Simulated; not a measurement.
A series of calculations on MgO

## 1. Vibrations

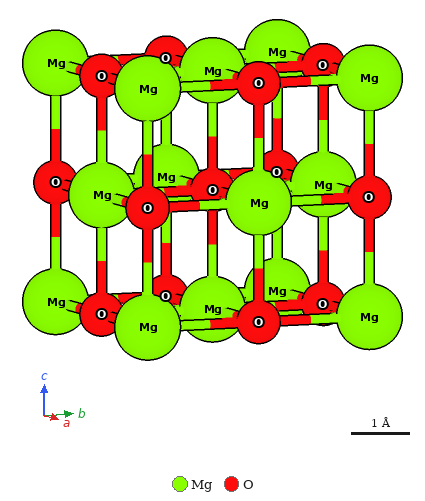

Phonons of solid MgO at 0.98 times its rest volume, space group Fm-3m (No. 225), at the zone centre. Style: ball-and-stick. Shown: the conventional cell (4 times the calculation's cell), slightly off an axis. Lengths and directions refer to the drawn axes.

Computed with DFT PBEsol, scalar-relativistic, plane waves, PAW. Set-up: plane-wave cutoff 420 eV; k-point mesh 10 × 10 × 10; occupations fixed; no spin polarisation.

Frequencies are those without the non-analytic (LO–TO) term.

Give the spectrum at this point.

The calculation's cell holds 2 atoms, so there are 3 optical modes, in 1 level. The optical modes span T₁u. No level is unstable.

| level | symmetry | frequency (cm⁻¹) | activity |
| --- | --- | --- | --- |
| 1 | T₁u | 406 | infrared-active |

The modes drawn as arrows (one member of each degenerate set):

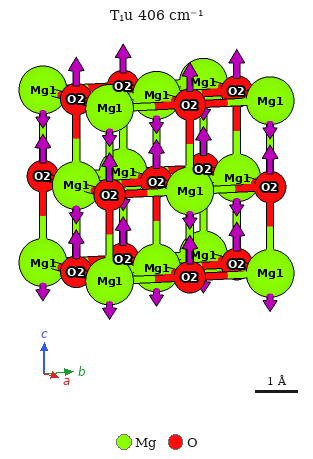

## 2. Vibrations

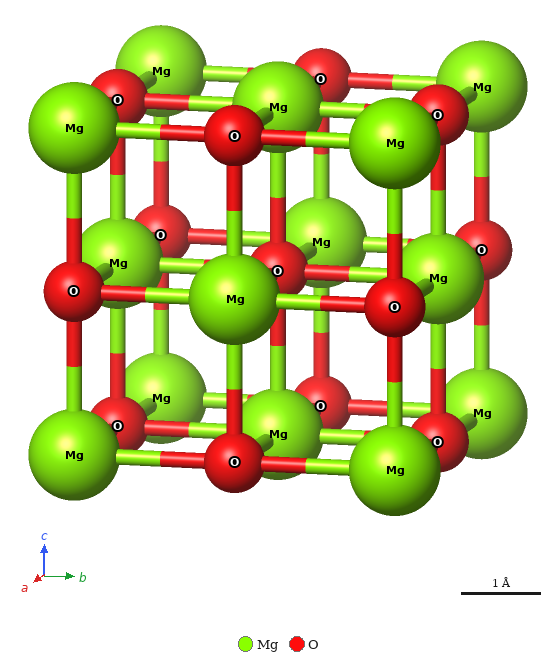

Normal modes of solid MgO at 1.02 times its rest volume, space group Fm-3m (No. 225), at the zone centre. Style: ball-and-stick. Shown: the conventional cell (4 times the calculation's cell), slightly off an axis. Lengths and directions refer to the drawn axes.

All numbers below come from DFT PBEsol, scalar-relativistic, plane waves, PAW.

Input file:
```yaml
crystal:
  lattice:
    - [0.0, 2.1210399572, 2.1210399572]
    - [2.1210399572, 0.0, 2.1210399572]
    - [2.1210399572, 2.1210399572, 0.0]
  atoms:
    - { symbol: Mg, position: [0.0, 0.0, 0.0] }
    - { symbol: O, position: [0.5, 0.5, 0.5] }
basis:
  ecutwfc: 420
kpoints:
  mp_grid: { grid: [10, 10, 10] }
hamiltonian:
  xc: pbesol
scf:
  occupations: { method: fixed }
output:
  eigenvalues: true
phonons:
  method: dfpt
  dielectric: true
  rigid_motions: translations
  eigenvectors: true
```

Command:
```bash
dft run input.yaml --threads 1 --pin off --max-ram 3072MiB --backend cpu --events-out ev --progress --plain --runs-dir out
```

Frequencies are those without the non-analytic (LO–TO) term.

Question: List the optical modes.

Answer: The calculation's cell holds 2 atoms, so there are 3 optical modes, in 1 level. The optical modes span T₁u. No level is unstable.

| level | symmetry | frequency (cm⁻¹) | activity |
| --- | --- | --- | --- |
| 1 | T₁u | 369 | infrared-active |

The displacement patterns (one member of each degenerate set):

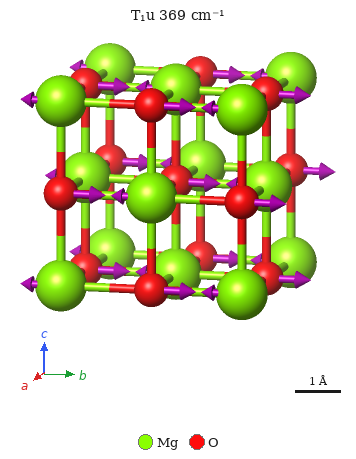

## 3. One mode

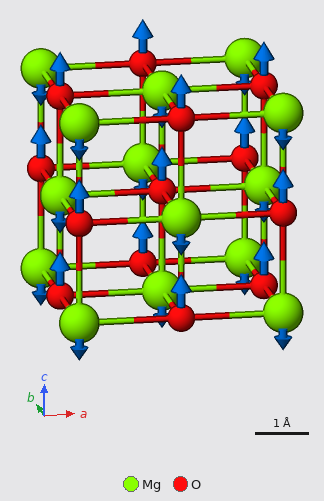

One vibrational mode of solid MgO relaxed at 40 GPa at the zone centre. The blue arrows are the displacements of the atoms (eigenvector over the root of the mass), of arbitrary overall length and sign. A ball-and-stick model of the conventional cell (4 times the calculation's cell), seen slightly off an axis. Lengths and directions refer to the drawn axes.

Theory: DFT LDA, scalar-relativistic, plane waves, PAW. Set-up: plane-wave cutoff 420 eV; k-point mesh 10 × 10 × 10; occupations fixed; target pressure 40 GPa; no spin polarisation.

Frequencies are those without the non-analytic (LO–TO) term.

> Give the symmetry, activity and frequency of this mode.

This is the T₁u mode (triply degenerate; one member of the set is drawn) at 572 cm⁻¹, the only optical level, infrared-active by symmetry. The O sublattice moves against the Mg sublattice, along c; it stretches short Mg–O bonds (1.97 Å); the kinetic energy is shared as O 60 %, Mg 40 %. Its infrared intensity is 26 (D/Å)²/amu for the set. The value is the transverse one; the longitudinal partner lies at 851 cm⁻¹.

## 4. One mode

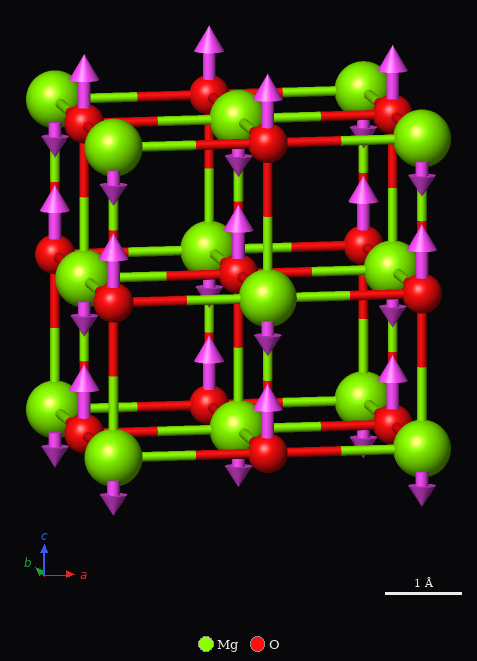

One vibrational mode of crystalline MgO relaxed at 5 GPa at the zone centre. The pink arrows are the displacements of the atoms (eigenvector over the root of the mass), of arbitrary overall length and sign. Style: ball-and-stick. Shown: the conventional cell (4 times the calculation's cell), slightly off an axis. Lengths and directions refer to the drawn axes.

The calculation used DFT PBEsol, scalar-relativistic, plane waves, PAW.

Input file:
```yaml
crystal:
  lattice:
    - [0.0, 2.0862311184, 2.0862311184]
    - [2.0862311184, 0.0, 2.0862311184]
    - [2.0862311184, 2.0862311184, 0.0]
  atoms:
    - { symbol: Mg, position: [0.0, 0.0, 0.0] }
    - { symbol: O, position: [0.5, 0.5, 0.5] }
basis:
  ecutwfc: 420
kpoints:
  mp_grid: { grid: [10, 10, 10] }
hamiltonian:
  xc: pbesol
scf:
  occupations: { method: fixed }
output:
  eigenvalues: true
phonons:
  method: dfpt
  dielectric: true
  rigid_motions: translations
  eigenvectors: true
```

Command:
```bash
dft run input.yaml --threads 1 --pin off --max-ram 3072MiB --backend cpu --events-out ev --progress --plain --runs-dir out
```

Frequencies are those without the non-analytic (LO–TO) term.

**What mode is this, and where does it lie in the spectrum?**

This is the T₁u mode (triply degenerate; one member of the set is drawn) at 415 cm⁻¹, the only optical level, infrared-active by symmetry. The O sublattice moves against the Mg sublattice, along c; it stretches short Mg–O bonds (2.09 Å); the kinetic energy is shared as O 60 %, Mg 40 %. Its infrared intensity is 28 (D/Å)²/amu for the set. The value is the transverse one; the longitudinal partner lies at 715 cm⁻¹.

## 5. Softest mode

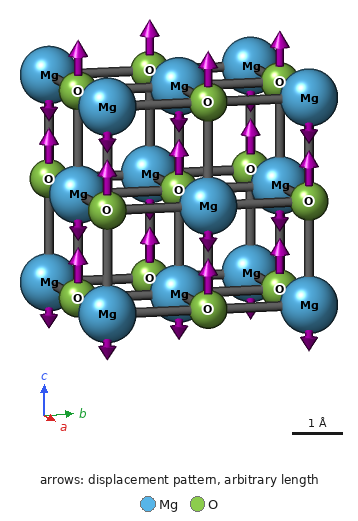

The lowest optical mode of crystalline MgO, space group Fm-3m (No. 225), at the zone centre. The purple arrows give the relative displacements of the atoms. A ball-and-stick model of the conventional cell (4 times the calculation's cell), seen slightly off an axis. Lengths and directions refer to the drawn axes.

Theory: DFT PBEsol, scalar-relativistic, plane waves, PAW. (plane-wave cutoff 420 eV; k-point mesh 10 × 10 × 10; occupations fixed; no spin polarisation)

Frequencies are those without the non-analytic (LO–TO) term.

**Is this crystal at a minimum with respect to the drawn distortion?**

Yes: this softest mode has a real frequency, and so have all others here. That speaks for this wave vector alone: the rest of the zone isn't judged here. This is the T₁u mode (triply degenerate; one member of the set is drawn) at 388 cm⁻¹, the only optical level, infrared-active by symmetry. The O sublattice moves against the Mg sublattice, along c; it stretches short Mg–O bonds (2.11 Å); the kinetic energy is shared as O 60 %, Mg 40 %. Its infrared intensity is 28 (D/Å)²/amu for the set. The value is the transverse one; the longitudinal partner lies at 693 cm⁻¹.

## 6. Softest mode

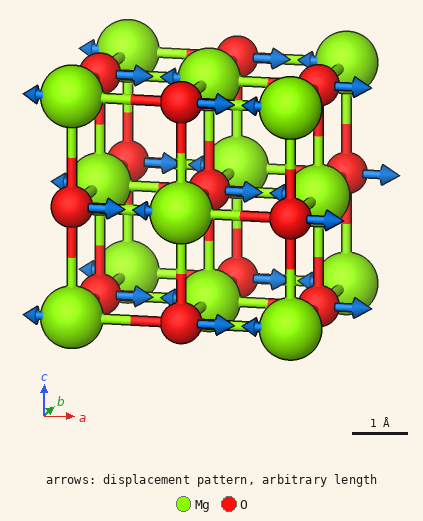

The lowest optical mode of crystalline MgO relaxed at 11 GPa, space group Fm-3m (No. 225), at the zone centre. The blue arrows are the displacements of the atoms (eigenvector over the root of the mass), of arbitrary overall length and sign. A ball-and-stick model of the conventional cell (4 times the calculation's cell), seen slightly off an axis. Lengths and directions refer to the drawn axes.

Computed with DFT PBEsol, scalar-relativistic, plane waves, PAW.

Input
```yaml
crystal:
  lattice:
    - [0.0, 2.0643051271, 2.0643051271]
    - [2.0643051271, 0.0, 2.0643051271]
    - [2.0643051271, 2.0643051271, 0.0]
  atoms:
    - { symbol: Mg, position: [0.0, 0.0, 0.0] }
    - { symbol: O, position: [0.5, 0.5, 0.5] }
basis:
  ecutwfc: 420
kpoints:
  mp_grid: { grid: [10, 10, 10] }
hamiltonian:
  xc: pbesol
scf:
  occupations: { method: fixed }
output:
  eigenvalues: true
phonons:
  method: dfpt
  dielectric: true
  rigid_motions: translations
  eigenvectors: true
```

Launched with:
```bash
dft run input.yaml --threads 1 --pin off --max-ram 3072MiB --backend cpu --events-out ev --progress --plain --runs-dir out
```

Frequencies are those without the non-analytic (LO–TO) term.

Q: Is this crystal at a minimum with respect to the drawn distortion?

A: Yes: this softest mode has a real frequency, and so have all others here. That speaks for this wave vector alone: the rest of the zone isn't judged here. This is the T₁u mode (triply degenerate; one member of the set is drawn) at 445 cm⁻¹, the only optical level, infrared-active by symmetry. The O sublattice moves against the Mg sublattice, along a; it stretches short Mg–O bonds (2.06 Å); the kinetic energy is shared as O 60 %, Mg 40 %. Its infrared intensity is 27 (D/Å)²/amu for the set. The value is the transverse one; the longitudinal partner lies at 740 cm⁻¹.

Wall-clock times: LDA phonon run, 3.8 s on one thread of AMD EPYC 9R45 (Zen 5); PBEsol phonon run (5 runs), 6.3 to 7.4 s each on one thread of Intel Xeon Platinum 8488C (Sapphire Rapids). The times give a sense of scale, and aren't a controlled comparison. The hosts were shared with other jobs. The program was a development build.
